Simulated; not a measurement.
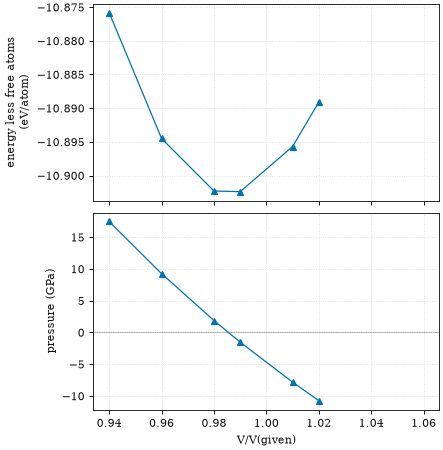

The figure shows the energy less free atoms and pressure against V/V(given) for TaN, space group P6/mmm (No. 191).

Structure:
```
Ta N
1.0
     5.18500    0.00000    0.00000
    -2.59250    4.49030    0.00000
     0.00000    0.00000    2.90800
Ta N
3 3
Direct
  0.00000 0.00000 0.00000
  0.33333 0.66667 0.50000
  0.66667 0.33333 0.50000
  0.50000 0.00000 0.00000
  0.50000 0.50000 0.00000
  0.00000 0.50000 0.00000
```

Computed with an electronic-structure code: periodic Kohn-Sham DFT of a crystal at fixed atoms, scaled to the stated factor times the given cell; pressure positive in compression, energy less spherical unpolarised free atoms. Level: LDA.

- method: all-electron LAPW
- relativity: scalar
- k mesh: 5×5×8
- occupations: Fermi–Dirac
- smearing width: 0.03 eV
- basis error target: 0.5 (meV/atom)
- nucleus: Gaussian

V(given) is 11.28 Å³/atom.

The points at V/V(given) 1.04 and 1.06 are left out of the plot. What values does the calculation give there?

```csv
V/V(given),energy less free atoms (eV/atom),pressure (GPa)
1.04,-10.8702,-16.1
1.06,-10.8440,-20.9
```

Caveats: no spin-orbit coupling on heavy atoms; shape and atomic fractions are frozen while scaling, which makes layered, chain and framework solids too stiff.

Timing: 8 timed runs behind this (inputs of 6 atoms) took 41 to 44 s of wall time each (median 42 s), on 2 threads of Intel Xeon 6975P-C (Granite Rapids). Launch command: `dft run input.yaml --threads 2 --pin off --max-ram 8192MiB --backend cpu --events-out ev --progress --plain --runs-dir out`. The hosts were shared, so the times are rough. The program was a development build.
